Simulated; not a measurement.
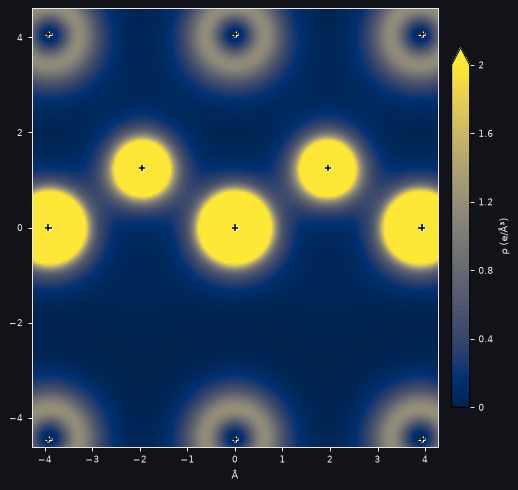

The valence pseudo-density on a plane through atoms (crosses mark nuclei in the plane).

Computed with DFT r2SCAN, scalar-relativistic, plane waves, PAW.

Candidates:
A. BiBrO, a = 3.93 Å, b = 3.93 Å, c = 8.53 Å, α = 90.00°, β = 90.00°, γ = 90.00°. Space group P4/nmm.
B. ZnNi, a = 2.69 Å, b = 2.69 Å, c = 3.19 Å, α = 90.00°, β = 90.00°, γ = 90.00°. Space group P4/mmm; computed without spin polarisation.

Which system is this?

Answer. Candidate A: BiBrO on the (010) plane of the conventional cell, which holds Bi, Br and O. Bi–O (2.33 Å): ρ at the midpoint is about 0.47 e/Å³.

Time and hardware: of two timed runs behind this (r2SCAN cell relaxation), the shorter took 2.4 min of wall time and the longer 3.3 min, on one thread of Arm Neoverse V2 or Intel Xeon Platinum 8488C (Sapphire Rapids). Shared hosts; development build.
